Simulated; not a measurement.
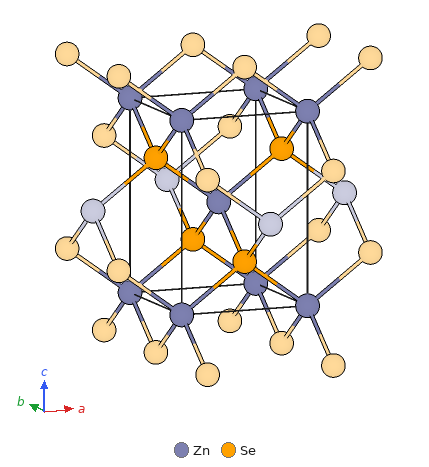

The figure gives a ball-and-stick picture of the atoms, viewed slightly off an axis. The conventional unit cell is outlined; an atom on or near a face, edge or corner is repeated at each equivalent position. Every bond is drawn to its end, so some atoms lie outside the box, in fainter colours.

ZnSe, space group I-4m2 (No. 119), a = 3.897 Å, b = 3.897 Å, c = 5.665 Å, α = 90.00°, β = 90.00°, γ = 90.00°. The structure comes from a structure as deposited in the Crystallography Open Database. The cell was then strained or its atoms displaced on purpose. A calculation with the program used it as input.

This one geometry was computed with an electronic-structure code (DFT, plane waves, PAW) at three levels of theory: HSE06, r2SCAN and PBE. It was relaxed with r2SCAN and then strained.

**Which level gives the highest pressure at this volume, and what does that say about its equilibrium volume?**

Highest: PBE (6.3 GPa), which points to the largest equilibrium volume. Lowest, with the smallest volume: r2SCAN (4.1 GPa). Levels within 0.5 GPa of each other can't be told apart.

**How does the band gap change with the level of theory?**

PBE: a gap of 1.48 eV, direct; r2SCAN: a gap of 2.07 eV, direct; HSE06: a gap of 2.63 eV, direct.

**Collect the results in a table.**

| level | cutoff (eV) | k-mesh of the run's cell | gap (eV) | pressure (GPa) |
| --- | --- | --- | --- | --- |
| HSE06 | 420 | 6×6×6 | 2.63 | 5.4 |
| r2SCAN | 500 | 8×8×8 | 2.07 | 4.1 |
| PBE | 420 | 8×8×8 | 1.48 | 6.3 |

Gaps are taken on the k-mesh or band path of each run.

Wall time of the runs with 2 atoms in the input: PBE single point, 1.2 s; r2SCAN single point, 3 s; HSE06 single point, 30 s. They ran on 4 threads of Arm Neoverse V2. Launch command: `dft run input.yaml --threads 4 --pin off --max-ram 5529MiB --backend cpu --events-out ev --progress --plain --runs-dir out`. This isn't a like-for-like benchmark. The hosts were shared, so the times are rough. The program was a development build.
